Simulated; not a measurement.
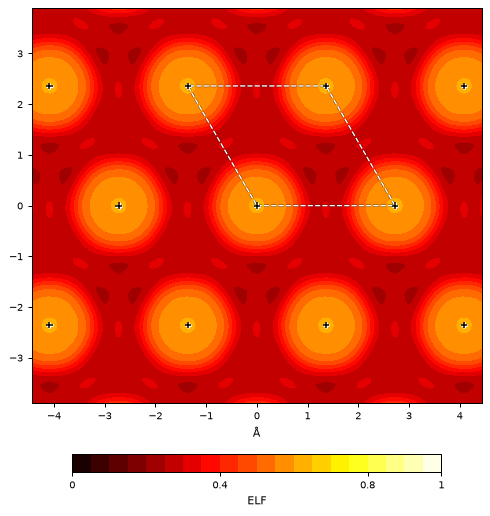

The electron localisation function on a plane through atoms (crosses mark nuclei in the plane).

Theory: DFT PBEsol, scalar-relativistic, plane waves, PAW.

Candidates:
A. AlAs, a = 5.67 Å, b = 4.01 Å, c = 12.04 Å, α = 90.00°, β = 90.00°, γ = 90.00°. Space group F-43m; PAW files of the earlier set (soft_1).
B. Pt, a = 2.73 Å, b = 2.73 Å, c = 4.71 Å, α = 90.00°, β = 90.00°, γ = 120.00°. Space group P6₃/mmc; a cell that goes back to a database of computed crystals (as listed there, or changed since), not necessarily the ambient phase; PAW files of the earlier set (soft_1).

Q: Which candidate gave the map?

A: Candidate B: Pt on the (001) plane of the conventional cell, which holds Pt. Pt–Pt (2.73 Å): the ELF is about 0.30 at the midpoint (no shared electron pair shows on this line).

Run times: of two timed runs behind this (PBEsol single point; inputs of 2 to 12 atoms), the shorter needed 9.8 s of wall time and the longer 52 s, on 2 threads of Arm Neoverse N1. The hosts were shared with other jobs. The program was a development build.
